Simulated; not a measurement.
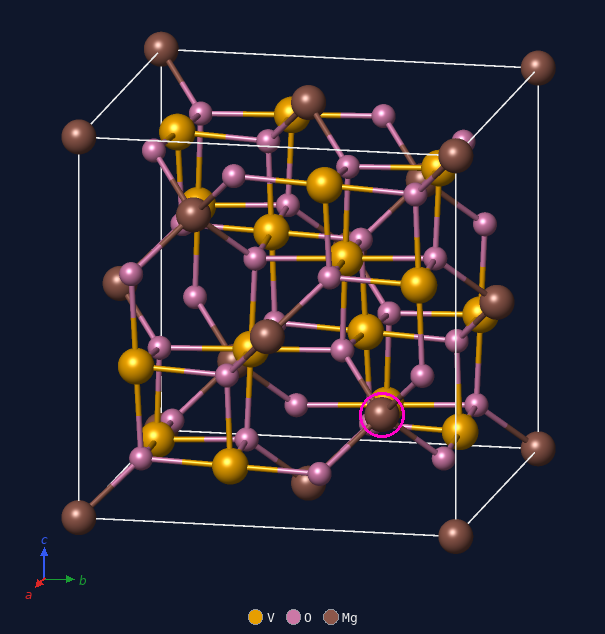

An orthographic ball-and-stick view of the structure, slightly off an axis. Thin lines show the drawn cell (a repeat of the simulation cell), with boundary atoms drawn in all their periodic places.

Cell dimensions are a = 8.565 Å, b = 8.491 Å, c = 8.613 Å, α = 90.00°, β = 90.02°, γ = 90.00°.

The composition is MgV₂O₄.

Q: Describe the environment of the V atoms.

A: Six O in a distorted octahedral arrangement at about 2.0 to 2.1 Å. Some metal-metal contacts may not be counted.

Q: What is the environment of the ringed atom?

A: It is a magnesium atom, bonded to four O in a tetrahedral arrangement at about 2.0 Å.

Q: What is the topology of the bonding, in broad terms?

A: The bonds build a three-dimensional framework.

Q: What pseudo-symmetry does the cell have?

A: Strictly the space group is C2/c (No. 15, within 0.01 Å). It is a distorted form of a face-centred cubic structure, space group Fd-3m (No. 227) within 0.25 Å: spinel.

The structure comes from a structure as deposited in the Crystallography Open Database, scaled to 96.1 % of the listed volume. Cell shown after relaxation with DFT, PAW plane waves, PBE+U.

The run behind this (14 atoms in its input) needed 98 min on 2 threads of Arm Neoverse N1, with a peak memory of 1.5 GiB. The command was `dft run input.yaml --threads 2 --pin off --max-ram 4096MiB --backend cpu --events-out ev --progress --plain --runs-dir out`. The host was shared, so the time is rough. The program was a development build.
